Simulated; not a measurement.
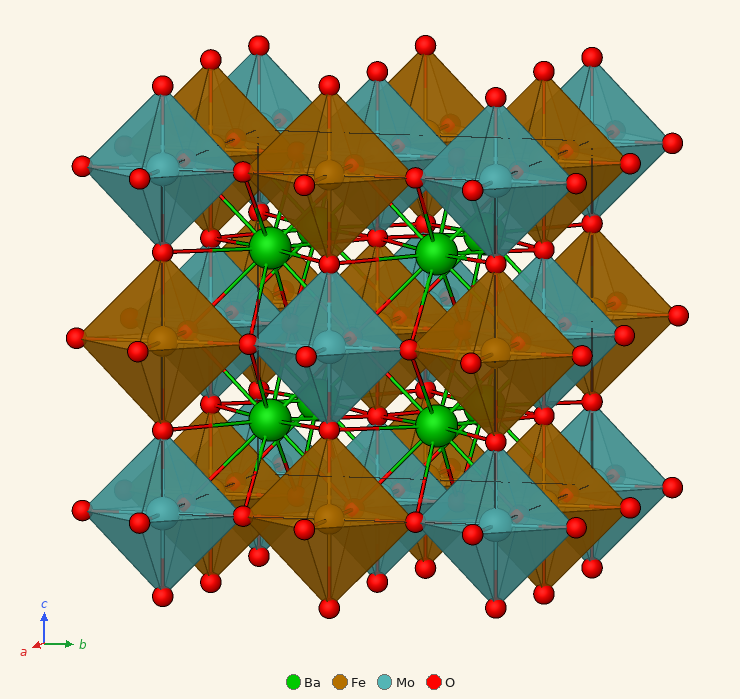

Drawn in the polyhedral manner and seen slightly off an axis. The edges of the conventional unit cell are marked. Some neighbours outside the box are added.

Size of the cell: a = 8.127 Å, b = 8.127 Å, c = 8.127 Å, α = 90.00°, β = 90.00°, γ = 90.00°.

Bonding distances used: Ba–O up to 3.62 Å, Fe–O up to 2.57 Å, Mo–O up to 2.47 Å (cut-off distances).

The composition is Ba₂FeMoO₆.

To which lattice type does it belong?

Answer. Face-centred cubic.

Which space group does it belong to?

Answer. Fm-3m (No. 225), with Ba on 8c, Fe on 4b, Mo on 4a and O on 24e.

Identify the structure type.

Answer. Double perovskite (elpasolite, K₂NaAlF₆ type).

To which atoms is each Ba bonded?

Answer. Each Ba has twelve O in a cuboctahedral arrangement at about 2.9 Å.

What extended units do the bonds make?

Answer. The bonds build a three-dimensional framework.

State the type of polyhedra and their mode of sharing.

Answer. The polyhedra are FeO6 octahedra and MoO6 octahedra; they share corners.

Origin of the cell: a structure as deposited in the Crystallography Open Database. Earlier steps of the study may have refined or changed the cell and positions. It went into a calculation with the program.

At this level of theory the cell isn't at rest (force components up to 1.1 eV/Å), so its distances can differ from those at equilibrium, the more so the softer the solid.

Cost: the PBE+U single point behind this (10 atoms in its input) needed 9.3 min on 2 threads of Intel Xeon 6975P-C (Granite Rapids), with a peak memory of 3 GiB. Launch command: `dft run input.yaml --threads 2 --pin off --max-ram 5120MiB --backend cpu --events-out ev --progress --plain --runs-dir out`. The host was shared, and the program was a development build.
